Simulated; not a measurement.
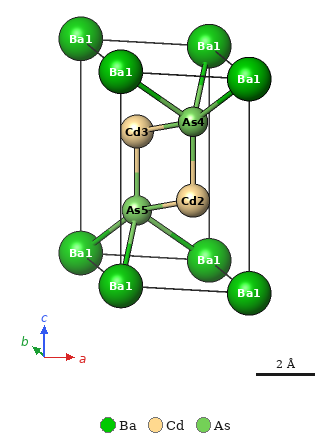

**Figure 1.** The input geometry of run A (ball-and-stick view of the cell of the calculation, seen slightly off an axis; atoms are numbered from 1 in the order of the input).

**What a change does: geometry relaxation on BaCd2As2**

System: BaCd2As2 (P-3m1, 5 atoms in the cell).
Method of run A: DFT, r2SCAN, plane waves, PAW, no spin polarisation.

The structure derives from a Materials Project entry. The geometry comes from this level: PBE. Text and figures count atoms from 1; the logs count them from 0 in places.

## Input, run A
```yaml
crystal:
  lattice:
    - [4.5834931203, 0.0, 0.0]
    - [-2.2917465602, 3.9694214803, 0.0]
    - [0.0, 0.0, 7.7496854323]
  atoms:
    - { symbol: Ba, position: [0.0, 0.0, 0.0] }
    - { symbol: Cd, position: [0.6666666667, 0.3333333333, 0.370115466] }
    - { symbol: Cd, position: [0.3333333333, 0.6666666667, 0.629884534] }
    - { symbol: As, position: [0.6666666667, 0.3333333333, 0.7380728797] }
    - { symbol: As, position: [0.3333333333, 0.6666666667, 0.2619271203] }
kpoints:
  mp_grid: { grid: [6, 6, 4] }
hamiltonian:
  xc: r2scan
scf:
  occupations: { method: fermi_dirac, width: 0.02 }
relax:
  f_tol: 0.005
  cell: {}
```

Launched with:
```bash
dft run input.yaml --threads 4 --pin off --max-ram 9216MiB --backend cpu --events-out ev --progress --plain --runs-dir out
```

Hardware: 4 threads of Intel Xeon (Granite Rapids), 64 GiB of memory available, shared host.

## Output, shortened to warnings, some set-up lines, iterations and results (run A)
```
Basis set: ecut = 500 eV, 3599 PW (Γ), exchange–correlation on 144×144×240 points (64 copies of the dense FFT grid, shifted against one another)
Symmetry: 12 space group operations
k-points: 24 of 144
Initial density: superposition of atomic densities (neutral atoms: chi_scale 0, normalization atom), corrected by the library's trained network
[...]
SCF iter   1: F=—  HF=-32233.942728 eV  |F-HF|=—  |Δ(HF+E_count)|=         —  Δρ=5.57e-3  dr2=7.11e-2  dr2_τ=2.60e-2  ethr=1.77e-3  ⟨swp⟩=7.8  Hψ=4602  notcnv=0
SCF iter   2: F=—  HF=-32233.995500 eV  |F-HF|=—  |Δ(HF+E_count)|=   5.28e-2  Δρ=2.96e-3  dr2=1.25e-2  dr2_τ=1.01e-3  ethr=8.89e-5  ⟨swp⟩=3.1  Hψ=2555  notcnv=0  defer=60
SCF iter   3: F=—  HF=-32233.995209 eV  |F-HF|=—  |Δ(HF+E_count)|=   2.91e-4  Δρ=1.13e-3  dr2=1.86e-3  dr2_τ=1.12e-4  ethr=1.56e-5  ⟨swp⟩=3.0  Hψ=1933  notcnv=0  defer=36
SCF iter   4: F=—  HF=-32233.995459 eV  |F-HF|=—  |Δ(HF+E_count)|=   2.51e-4  Δρ=2.77e-4  dr2=9.71e-5  dr2_τ=3.85e-6  ethr=2.33e-6  ⟨swp⟩=2.2  Hψ=1754  notcnv=0  defer=36
SCF iter   5: F=—  HF=-32233.995494 eV  |F-HF|=—  |Δ(HF+E_count)|=   3.50e-5  Δρ=8.93e-5  dr2=1.76e-5  dr2_τ=4.47e-7  ethr=1.21e-7  ⟨swp⟩=2.0  Hψ=1921  notcnv=0  defer=36
[... 31 lines ...]
SCF iter   3: F=—  HF=-32234.006629 eV  |F-HF|=—  |Δ(HF+E_count)|=   7.00e-8  Δρ=1.64e-6  dr2=1.26e-9  dr2_τ=5.88e-10  ethr=4.12e-11  ⟨swp⟩=2.0  Hψ=2061  notcnv=0
SCF iter   4: F=—  HF=-32234.006629 eV  |F-HF|=—  |Δ(HF+E_count)|=  5.82e-10  Δρ=4.19e-7  dr2=1.79e-10  dr2_τ=2.32e-11  ethr=1.58e-12  ⟨swp⟩=2.0  Hψ=2107  notcnv=0
SCF iter   5: F=-32234.006629 eV  HF=-32234.006629 eV  |F-HF|=1.46e-11  |Δ(HF+E_count)|=  1.60e-10  Δρ=1.98e-7  dr2=3.57e-11  dr2_τ=9.93e-12  ethr=1.00e-12  ⟨swp⟩=5.0  …
SCF 5 converged in 5 iterations: F = -32234.006629 eV  dr2 = 3.57e-11
relax step   5: F+E_penalty+E_count = -32234.00662871 eV  Δ(F+E_penalty+E_count) = +5.299e-4 eV  max|allowed force component| = 4.220e-3 eV/Å  Δτ_max = 0.0000 Å  P = -0.024 …
basis re-selected at this cell: Δ(F+E_penalty+E_count) = +5.299e-4 eV, ΔP = -0.003 GPa vs the last step (what re-selecting the basis moved, of the pressure what is left beyond the Pulay correction that the steps carried, after the strain that the cell walked since its last selection, with what the …
SCF converged after 5 iterations
Free energy (F): -32234.006629 eV
Harris-Foulkes:  -32234.006629 eV  (|F-HF|=1.46e-11)
Internal energy: -32234.006629 eV  (E = F + TS)
E sigma→0 (E₀):  -32234.006629 eV
Fermi energy:    10.060659 eV
--- Per-component energies (eV) ---
  E_band       = -1518.076781
  E_kinetic    = 1386.629004
  E_local      = -12546.135995  (includes V_loc(G=0)·N_el)
  E_nonlocal   = -1216.461050
  E_hartree    = 6166.841139
  E_xc         = -643.850922
  E_vxc        = -810.179512  (∫ρ·V_xc dr)
  E_paw        = -17158.300634  (= ΣΔE_a)
  E_vpaw       = -716.254106  (= ΣTr[D̂ρ^β])
  E_aug_tail   = -0.000002  (compensation charges beyond the density's cutoff)
  E_vtau       = 50.642103  (kinetic-family band-sum trace: ∫τ·v_τ [+ j·A + Jᵃ·Aᵃ] dr)
  E_ewald      = -8218.754227
  E_core_change = -3.973941  (= ΣΔE_core)
  E_smearing   = -0.000000  (= −TS)
  E_closure    = 0.000000  (closes the sum)
  Σ components = -32234.006629   (vs F -32234.006629, Δ=0.00e0)
--- Forces (eV/Å), atoms counted from 1 ---
  atom   1  Ba    -0.00000000    -0.00000000     0.00000000
  atom   2  Cd     0.00000000    -0.00000000    -0.00285416
  atom   3  Cd    -0.00000000     0.00000000     0.00285416
  atom   4  As     0.00000000    -0.00000000     0.00421986
  atom   5  As    -0.00000000     0.00000000    -0.00421986
  max |Σ_I F_I| component: 2.66e-17 eV/Å
--- Stress (GPa, compression-positive) ---
       -0.041239       0.000000       0.000000
        0.000000      -0.041239      -0.000000
        0.000000      -0.000000       0.011108
  P = ⅓ Tr σ = -0.0238 GPa (-0.238 kbar)
--- Relaxed structure (4 steps of the walk, 4 accepted, 1 SCFs on fresh bases) ---
  F+E_penalty+E_count = -32234.00662871 eV   max|allowed force component| = 4.220e-3 eV/Å   (the final SCF, on the basis selected at the relaxed cell)
  cell:  # Å, volume = 138.5763 Å³
    - [4.548658481332313, 2.8648146632403785e-11, -2.0619019353990124e-29]
    - [-2.2743292406909665, 3.939253797959004, 1.031293689614732e-29]
[...]
```

Run B used a changed input.

## The two runs side by side

```tsv
quantity	run A	run B
outcome	converged	converged
free energy per atom (eV)	−6446.8013	−6371.9986
pressure (GPa)	−0.02	−0.01
volume per atom (Å³)	27.72	26.62
largest force (eV/Å)	0.004	0.004
SCF iterations	31	33
irreducible k-points	24	24
wall time (shared host)	14 s	9.9 s
```

Which change of the input explains these differences?

The change (lines with − go, lines with + come):
```diff
-  xc: r2scan
+  xc: pbesol
```

The total energies belong to different methods, so their difference says nothing on which is more stable or more accurate. The volume per atom goes from 27.72 to 26.62 Å³. The functional changes from r2SCAN to PBEsol. The SCF takes 33 iterations over all geometry steps against 31. The default cutoff goes from 500 to 420 eV with the change. On the same kind of shared host run B took about 0.7 times as long.

## Output, shortened to warnings, some set-up lines, iterations and results (run B)
```
Basis set: ecut = 420 eV, 2767 PW (Γ), exchange–correlation on 64×64×108 points (8 copies of the dense FFT grid, shifted against one another)
Symmetry: 12 space group operations
k-points: 24 of 144
Initial density: superposition of atomic densities (neutral atoms: chi_scale 0, normalization atom), corrected by the library's trained network
[...]
SCF iter   1: F=—  HF=-31859.932407 eV  |F-HF|=—  |Δ(HF+E_count)|=         —  Δρ=4.03e-3  dr2=3.32e-2  ethr=1.77e-3  ⟨swp⟩=7.9  Hψ=4656  notcnv=0  defer=2
SCF iter   2: F=—  HF=-31859.923472 eV  |F-HF|=—  |Δ(HF+E_count)|=   8.93e-3  Δρ=1.56e-3  dr2=5.84e-3  ethr=4.16e-5  ⟨swp⟩=2.5  Hψ=2448  notcnv=0  defer=58
SCF iter   3: F=—  HF=-31859.922295 eV  |F-HF|=—  |Δ(HF+E_count)|=   1.18e-3  Δρ=5.78e-4  dr2=8.30e-4  ethr=7.29e-6  ⟨swp⟩=2.0  Hψ=1355  notcnv=0  defer=58
SCF iter   4: F=—  HF=-31859.922286 eV  |F-HF|=—  |Δ(HF+E_count)|=   9.62e-6  Δρ=1.91e-4  dr2=8.56e-5  ethr=1.04e-6  ⟨swp⟩=2.0  Hψ=2029  notcnv=0  defer=58
SCF iter   5: F=—  HF=-31859.922352 eV  |F-HF|=—  |Δ(HF+E_count)|=   6.68e-5  Δρ=9.20e-5  dr2=1.54e-5  ethr=1.07e-7  ⟨swp⟩=2.0  Hψ=1885  notcnv=0  defer=58
[... 33 lines ...]
SCF iter   5: F=—  HF=-31859.993019 eV  |F-HF|=—  |Δ(HF+E_count)|=  1.46e-10  Δρ=4.87e-7  dr2=2.73e-10  ethr=2.02e-12  ⟨swp⟩=2.0  Hψ=2106  notcnv=0
SCF iter   6: F=—  HF=-31859.993019 eV  |F-HF|=—  |Δ(HF+E_count)|=  9.46e-11  Δρ=1.91e-7  dr2=7.05e-11  ethr=1.00e-12  ⟨swp⟩=5.5  Hψ=4394  notcnv=0
SCF iter   7: F=-31859.993019 eV  HF=-31859.993019 eV  |F-HF|=0.00e0  |Δ(HF+E_count)|=  2.91e-11  Δρ=5.40e-8  dr2=8.36e-12  ethr=1.00e-12  ⟨swp⟩=4.0  Hψ=4054  notcnv=0
SCF 5 converged in 7 iterations: F = -31859.993019 eV  dr2 = 8.36e-12
relax step   5: F+E_penalty+E_count = -31859.99301872 eV  Δ(F+E_penalty+E_count) = +1.117e-3 eV  max|allowed force component| = 4.318e-3 eV/Å  Δτ_max = 0.0000 Å  P = -0.010 …
basis re-selected at this cell: Δ(F+E_penalty+E_count) = +1.117e-3 eV, ΔP = +0.000 GPa vs the last step (what re-selecting the basis moved, of the pressure what is left beyond the Pulay correction that the steps carried, after the strain that the cell walked since its last selection, with what the …
SCF converged after 7 iterations
Free energy (F): -31859.993019 eV
Harris-Foulkes:  -31859.993019 eV  (|F-HF|=0.00e0)
Internal energy: -31859.993014 eV  (E = F + TS)
E sigma→0 (E₀):  -31859.993016 eV
Entropy (-TS):   -0.000005 eV (-0.001 meV/atom)
Fermi energy:    10.446040 eV
--- Per-component energies (eV) ---
  E_band       = -1414.900721
  E_kinetic    = 1386.698523
  E_local      = -12270.956527  (includes V_loc(G=0)·N_el)
  E_nonlocal   = -1206.122078
  E_hartree    = 6033.327279
  E_xc         = -676.825115
  E_vxc        = -738.469823  (∫ρ·V_xc dr)
  E_paw        = -16753.327874  (= ΣΔE_a)
  E_vpaw       = -652.705418  (= ΣTr[D̂ρ^β])
  E_aug_tail   = 0.000036  (compensation charges beyond the density's cutoff)
  E_ewald      = -8375.555469
  E_core_change = 2.768210  (= ΣΔE_core)
  E_smearing   = -0.000005  (= −TS)
  E_closure    = 0.000000  (closes the sum)
  Σ components = -31859.993019   (vs F -31859.993019, Δ=0.00e0)
--- Forces (eV/Å), atoms counted from 1 ---
  atom   1  Ba    -0.00000000     0.00000000     0.00000000
  atom   2  Cd     0.00000000     0.00000000    -0.00431753
  atom   3  Cd    -0.00000000    -0.00000000     0.00431753
  atom   4  As    -0.00000000     0.00000000    -0.00187183
  atom   5  As     0.00000000    -0.00000000     0.00187183
  max |Σ_I F_I| component: 1.62e-17 eV/Å
--- Stress (GPa, compression-positive) ---
       -0.023366      -0.000000      -0.000000
       -0.000000      -0.023366       0.000000
       -0.000000       0.000000       0.017997
  P = ⅓ Tr σ = -0.0096 GPa (-0.096 kbar)
--- Relaxed structure (4 steps of the walk, 4 accepted, 1 SCFs on fresh bases) ---
  F+E_penalty+E_count = -31859.99301872 eV   max|allowed force component| = 4.318e-3 eV/Å   (the final SCF, on the basis selected at the relaxed cell)
  cell:  # Å, volume = 133.0898 Å³
    - [4.497753118089513, 2.8327534081350298e-11, -8.216084130918748e-29]
    - [-2.2488765590692887, 3.895168460202025, 4.108717717257747e-29]
    - [-1.3891259042223916e-28, 1.2808712540275224e-32, 7.596663921870342]
  atoms:
[...]
```
